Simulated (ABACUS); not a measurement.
**TlBr: 7 runs along one coordinate**

System: TlBr (2 atoms in the cell).
Method: Kohn-Sham DFT of a periodic cell, PBE, PseudoDojo NC SR 0.4.1 PBE standard, no spin polarisation (ABACUS 3.10.1).

The 7 runs differ only in the geometry, by an even scaling of the cell at fixed fractional positions. The structure derives from a Materials Project entry.

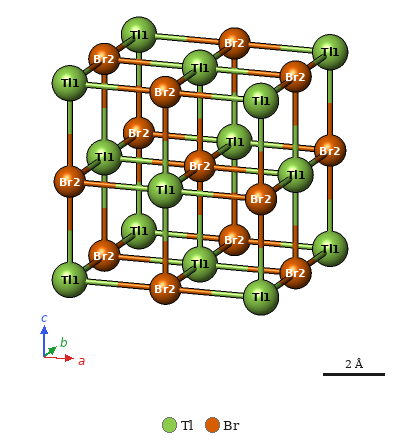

Figure 1. The structure of run 4 (ball-and-stick view of the cell 4 times as large as that of the calculation, set on its symmetry axes, seen slightly off an axis; atoms are numbered from 1 in the order of the input).

**Input of run 4**
```
INPUT_PARAMETERS
suffix              TlBr
calculation         scf
basis_type          pw
pseudo_dir          ./
symmetry            1
dft_functional      pbe
ecutwfc             61
pseudo_rcut         10
nspin               1
nbands              14
ks_solver           dav
smearing_method     fd
smearing_sigma      0.00367493
scf_thr             1e-08
scf_nmax            100
mixing_type         broyden
mixing_beta         0.7
cal_force           1
cal_stress          1
kpar                4
```

**File STRU of run 4**
```
ATOMIC_SPECIES
Tl 204.3800 Tl.upf
Br 79.9040 Br.upf

LATTICE_CONSTANT
1.8897261246

LATTICE_VECTORS
0.0000000000 3.3420417635 3.3420417635
3.3420417635 0.0000000000 3.3420417635
3.3420417635 3.3420417635 0.0000000000

ATOMIC_POSITIONS
Direct

Tl
0.0
1
0.0000000000 0.0000000000 0.0000000000 1 1 1

Br
0.0
1
0.5000000000 0.5000000000 0.5000000000 1 1 1
```

**File KPT of run 4**
```
K_POINTS
0
Gamma
7 7 7 0 0 0
```

Command:
```bash
OMP_NUM_THREADS=1 mpirun -np 4 abacus > log
```

Run 6 differs from it as follows:
```diff
-0.0000000000 3.3420417635 3.3420417635
-3.3420417635 0.0000000000 3.3420417635
-3.3420417635 3.3420417635 0.0000000000
+0.0000000000 3.3860210406 3.3860210406
+3.3860210406 0.0000000000 3.3860210406
+3.3860210406 3.3860210406 0.0000000000
```

**Results, with one run withheld**

| run | volume per atom (Å³) | free energy per atom, from the lowest run given (meV) | pressure (GPa) | gap on the mesh (eV) |
| --- | --- | --- | --- | --- |
| 1 | 35.088 | 21.02 | 2.06 | 2.26 |
| 2 | 35.835 | 12.58 | 1.54 | 2.32 |
| 3 | 36.582 | 6.42 | 1.08 | 2.38 |
| 4 | 37.328 | 2.30 | 0.66 | 2.44 |
| 5 | 38.075 | 0.00 | 0.30 | 2.49 |
| 6 | 38.821 | ? | ? | ? |
| 7 | 39.568 | 0.07 | −0.32 | 2.59 |

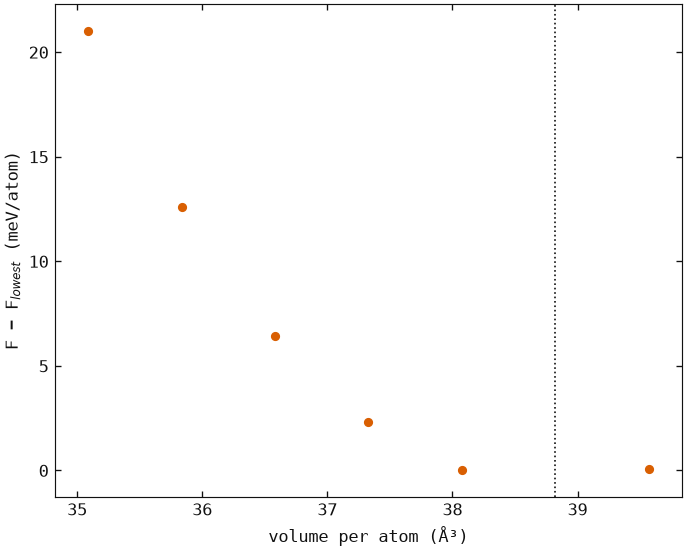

Figure 2. Free energy per atom of the runs given; the dotted line marks run 6.

What should run 6 give?

A cubic polynomial in V^(−2/3) (the Birch–Murnaghan form), fitted to the 6 runs given, misses them by under 0.01 meV per atom. With x = V^(−2/3) − 0.09001 Å⁻², it reads F = 3.7145 + 3237.5 x + 6.0313e+05 x² + 3.0029e+06 x³ (meV per atom). At run 6 it gives −0.69 meV per atom, and the run itself gives −0.69. The slope of the fit gives a pressure −dF/dV of −0.01 GPa there, and the run prints −0.03 GPa. The fit has its minimum at 38.788 Å³ per atom, where V d²F/dV² gives 16.2 GPa: the bulk modulus at this level, since symmetry fixes the shape and the positions. The gap on the mesh goes, without turning, from 2.26 eV in run 1 to 2.59 eV in run 7; run 6 has 2.54 eV. These are gaps of this functional on this mesh, which can miss the band edges; they aren't the measured gap.

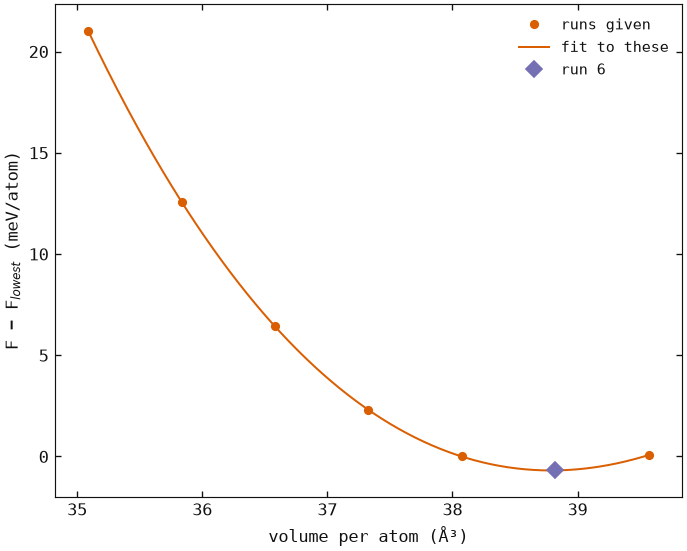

Figure 3. The fit and the withheld run.

**Some lines of the output (run 6)**
```
[...]
                             Volume (A^3) = 77.6423
 E_Fermi        0.3188979882         4.3388297209
 E_Fermi        0.3329345872         4.5298074472
 E_Fermi        0.3276422359         4.4578013134
 E_Fermi        0.3314718534         4.5099059331
 E_Fermi        0.3317207341         4.5132921290
 E_Fermi        0.3320628028         4.5179462125
 E_Fermi        0.3321012984         4.5184699719
 E_KS(sigma->0) -153.2106086491      -2084.5372716760
 E_Fermi        0.3321262449         4.5188093861
 final etot is -2084.5372717 eV
 EFERMI = 4.5188093861 eV
 TOTAL-PRESSURE: -0.268388 KBAR
 !FINAL_ETOT_IS -2084.5372716759552532 eV
```

Notes: Spin–orbit coupling is left out, which matters for Tl.

Cost: 7 timed runs behind this (PBE equation of state; inputs of 2 atoms) took 4.6 to 7.6 s of wall time each (median 5.4 s), on 4 MPI ranks of Intel Xeon Platinum 8488C (Sapphire Rapids). The hosts were shared with other jobs, which can slow a run.
